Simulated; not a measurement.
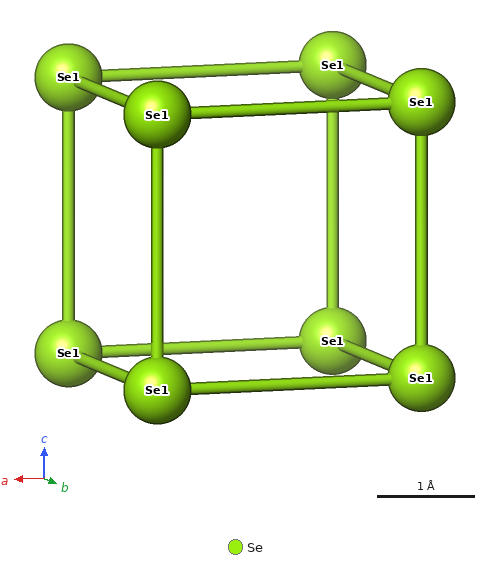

Figure 1. The structure (ball-and-stick view of the cell of the calculation, seen at an oblique angle; atoms are numbered from 1 in the order of the input).

# Two runs on Se

System: Se (Pm-3m, 1 atom in the cell).
Method of run A: DFT PBEsol, scalar-relativistic, plane waves, PAW, no spin polarisation.

The structure derives from a Materials Project entry. Text and figures count atoms from 1; the logs count them from 0 in places.

### Input, run A
```yaml
crystal:
  lattice:
    - [2.8731261528, 0.0, 0.0]
    - [0.0, 2.8731261528, 0.0]
    - [0.0, 0.0, 2.8731261528]
  atoms:
    - { symbol: Se, position: [0.0, 0.0, 0.0] }
basis:
  ecutwfc: 420
kpoints:
  mp_grid: { grid: [14, 14, 14] }
hamiltonian:
  xc: pbesol
scf:
  occupations: { method: gaussian, width: 0.1 }
output:
  forces: true
  stress: true
  eigenvalues: true
```

Hardware: 1 thread of an x86-64 CPU, shared host.

### Output, shortened to warnings, some set-up lines, iterations and results (run A)
```
Basis set: ecut = 420 eV, 461 PW (Γ), exchange–correlation on 40×40×40 points (8 copies of the dense FFT grid, shifted against one another)
Symmetry: 48 space group operations
k-points: 120 of 2744
Initial density: superposition of atomic densities (neutral atoms: chi_scale 0, normalization atom), corrected by the library's trained network
[...]
SCF iter   1: F=—  HF=-5424.071051 eV  |F-HF|=—  |Δ(HF+E_count)|=         —  Δρ=1.25e-3  dr2=2.61e-4  ethr=1.77e-3  ⟨swp⟩=5.3  Hψ=8673  notcnv=0
SCF iter   2: F=—  HF=-5424.070884 eV  |F-HF|=—  |Δ(HF+E_count)|=   1.67e-4  Δρ=8.50e-4  dr2=1.43e-4  ethr=1.63e-6  ⟨swp⟩=2.0  Hψ=3357  notcnv=0
SCF iter   3: F=—  HF=-5424.070955 eV  |F-HF|=—  |Δ(HF+E_count)|=   7.06e-5  Δρ=3.00e-4  dr2=1.11e-5  ethr=8.92e-7  ⟨swp⟩=2.0  Hψ=1769  notcnv=0
SCF iter   4: F=—  HF=-5424.070960 eV  |F-HF|=—  |Δ(HF+E_count)|=   4.64e-6  Δρ=6.07e-5  dr2=5.97e-7  ethr=6.92e-8  ⟨swp⟩=2.8  Hψ=2366  notcnv=0
SCF iter   5: F=-5424.070960 eV  HF=-5424.070960 eV  |F-HF|=2.58e-9  |Δ(HF+E_count)|=   6.37e-7  Δρ=6.10e-6  dr2=6.95e-9  ethr=3.73e-9  ⟨swp⟩=3.0  Hψ=2377  notcnv=0
SCF iter   6: F=-5424.070960 eV  HF=-5424.070960 eV  |F-HF|=3.09e-11  |Δ(HF+E_count)|=  3.06e-10  Δρ=4.71e-7  dr2=7.42e-11  ethr=4.34e-11  ⟨swp⟩=1.7  Hψ=4690  notcnv=0
SCF 1 converged in 6 iterations: F = -5424.070960 eV  dr2 = 7.42e-11
SCF converged after 6 iterations
Free energy (F): -5424.070960 eV
Harris-Foulkes:  -5424.070960 eV  (|F-HF|=3.09e-11)
Internal energy: -5424.068810 eV  (E = F + TS)
E sigma→0 (E₀):  -5424.069885 eV
Entropy (-TS):   -0.002150 eV (-2.150 meV/atom)
Fermi energy:    8.833100 eV
--- Per-component energies (eV) ---
  E_band       = -381.923698
  E_kinetic    = 115.541757
  E_local      = -2291.386242  (includes V_loc(G=0)·N_el)
  E_nonlocal   = -590.940956
  E_hartree    = 1132.860177
  E_xc         = -102.123843
  E_vxc        = -96.494286  (∫ρ·V_xc dr)
  E_paw        = -1868.857567  (= ΣΔE_a)
  E_vpaw       = 215.635869  (= ΣTr[D̂ρ^β])
  E_aug_tail   = -0.000610  (compensation charges beyond the density's cutoff)
  E_ewald      = -1820.169976
  E_core_change = 1.008450  (= ΣΔE_core)
  E_smearing   = -0.002150  (= −TS)
  E_closure    = -0.000000  (closes the sum)
  Σ components = -5424.070960   (vs F -5424.070960, Δ=0.00e0)
--- Forces (eV/Å), atoms counted from 1 ---
  atom   1  Se    -0.00000000    -0.00000000     0.00000000
  max |Σ_I F_I| component: 1.64e-31 eV/Å
--- Stress (GPa, compression-positive) ---
       -6.200543       0.000000       0.000000
        0.000000      -6.200543       0.000000
        0.000000       0.000000      -6.200543
  P = ⅓ Tr σ = -6.2005 GPa (-62.005 kbar)
```

The input of run B differs as follows (lines with − go, lines with + come):
```diff
-    - [2.8731261528, 0.0, 0.0]
-    - [0.0, 2.8731261528, 0.0]
-    - [0.0, 0.0, 2.8731261528]
+    - [2.7319515723, 0.0, 0.0]
+    - [0.0, 2.7319515723, 0.0]
+    - [0.0, 0.0, 2.7319515723]
-  xc: pbesol
+  xc: pbe
```

How does run B compare with run A?

The total energies belong to different methods, so their difference says nothing on which is more stable or more accurate. The pressure goes from −6.20 to 9.45 GPa. The volume per atom goes from 23.72 to 20.39 Å³. The functional changes from PBEsol to PBE. The number of SCF iterations is the same. The plane waves at Γ go from 461 to 389.

### Output, shortened to warnings, some set-up lines, iterations and results (run B)
```
Basis set: ecut = 420 eV, 389 PW (Γ), exchange–correlation on 40×40×40 points (8 copies of the dense FFT grid, shifted against one another)
Symmetry: 48 space group operations
k-points: 120 of 2744
Initial density: superposition of atomic densities (neutral atoms: chi_scale 0, normalization atom), corrected by the library's trained network
[...]
SCF iter   1: F=—  HF=-5468.848355 eV  |F-HF|=—  |Δ(HF+E_count)|=         —  Δρ=1.53e-3  dr2=4.81e-4  ethr=1.77e-3  ⟨swp⟩=5.2  Hψ=8527  notcnv=0
SCF iter   2: F=—  HF=-5468.848390 eV  |F-HF|=—  |Δ(HF+E_count)|=   3.52e-5  Δρ=8.84e-4  dr2=1.59e-4  ethr=3.01e-6  ⟨swp⟩=2.4  Hψ=3168  notcnv=0
SCF iter   3: F=—  HF=-5468.848457 eV  |F-HF|=—  |Δ(HF+E_count)|=   6.63e-5  Δρ=2.52e-4  dr2=1.88e-5  ethr=9.93e-7  ⟨swp⟩=2.0  Hψ=2240  notcnv=0
SCF iter   4: F=—  HF=-5468.848448 eV  |F-HF|=—  |Δ(HF+E_count)|=   8.61e-6  Δρ=9.96e-5  dr2=2.88e-6  ethr=1.17e-7  ⟨swp⟩=2.0  Hψ=2297  notcnv=0
SCF iter   5: F=-5468.848447 eV  HF=-5468.848446 eV  |F-HF|=1.06e-7  |Δ(HF+E_count)|=   1.53e-6  Δρ=1.75e-5  dr2=2.05e-8  ethr=1.80e-8  ⟨swp⟩=2.0  Hψ=2365  notcnv=0
SCF iter   6: F=-5468.848447 eV  HF=-5468.848447 eV  |F-HF|=4.82e-9  |Δ(HF+E_count)|=   1.23e-7  Δρ=3.90e-6  dr2=3.61e-9  ethr=1.28e-10  ⟨swp⟩=3.0  Hψ=5210  notcnv=0
SCF 1 converged in 6 iterations: F = -5468.848447 eV  dr2 = 3.61e-9
SCF converged after 6 iterations
Free energy (F): -5468.848447 eV
Harris-Foulkes:  -5468.848447 eV  (|F-HF|=4.82e-9)
Internal energy: -5468.845785 eV  (E = F + TS)
E sigma→0 (E₀):  -5468.847116 eV
Entropy (-TS):   -0.002661 eV (-2.661 meV/atom)
Fermi energy:    11.612986 eV
--- Per-component energies (eV) ---
  E_band       = -343.926085
  E_kinetic    = 118.295003
  E_local      = -2137.797382  (includes V_loc(G=0)·N_el)
  E_nonlocal   = -594.026795
  E_hartree    = 1075.402358
  E_xc         = -104.390567
  E_vxc        = -98.435602  (∫ρ·V_xc dr)
  E_paw        = -1912.099896  (= ΣΔE_a)
  E_vpaw       = 217.231247  (= ΣTr[D̂ρ^β])
  E_aug_tail   = -0.000591  (compensation charges beyond the density's cutoff)
  E_ewald      = -1914.227915
  E_smearing   = -0.002661  (= −TS)
  E_closure    = 0.000000  (closes the sum)
  Σ components = -5468.848447   (vs F -5468.848447, Δ=0.00e0)
--- Forces (eV/Å), atoms counted from 1 ---
  atom   1  Se    -0.00000000    -0.00000000     0.00000000
  max |Σ_I F_I| component: 2.67e-31 eV/Å
--- Stress (GPa, compression-positive) ---
        9.454137       0.000000      -0.000000
       -0.000000       9.454137       0.000000
        0.000000       0.000000       9.454137
  P = ⅓ Tr σ = 9.4541 GPa (94.541 kbar)
```

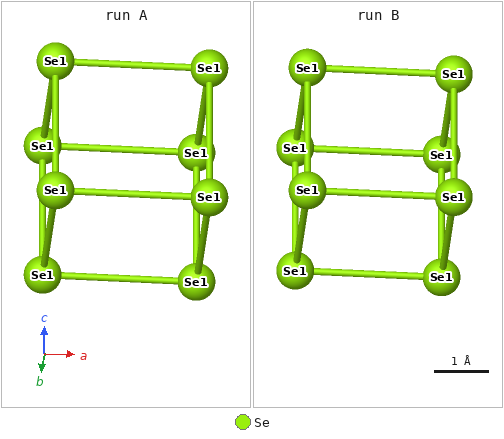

Figure 2. The two input geometries at one scale (ball-and-stick view of the cell of the calculation, seen at an oblique angle). No atom moves by more than 0.005 Å relative to the cell. Cell: a = b = c 2.873 → 2.732 Å (−4.9 %). Volume −14.0 %. Among the contacts that change: Se1–Se1 2.873 → 2.732 Å.

### The two runs side by side

```csv
quantity,run A,run B
outcome,converged,converged
free energy per atom (eV),−5424.0710,−5468.8484
"energy per atom, smearing taken to zero (eV)",−5424.0699,−5468.8471
gap on the mesh (eV),0.00,0.00
pressure (GPa),−6.20,9.45
volume per atom (Å³),23.72,20.39
largest force (eV/Å),0.000,0.000
SCF iterations,6,6
irreducible k-points,120,120
plane waves at Γ,461,389
wall time (shared host),2.1 s,1.9 s
```

For run A: The cell is under a tension of 6.2 GPa at this level, so it is not at its equilibrium volume. For run B: The cell is under a pressure of 9.5 GPa at this level, so it is not at its equilibrium volume.
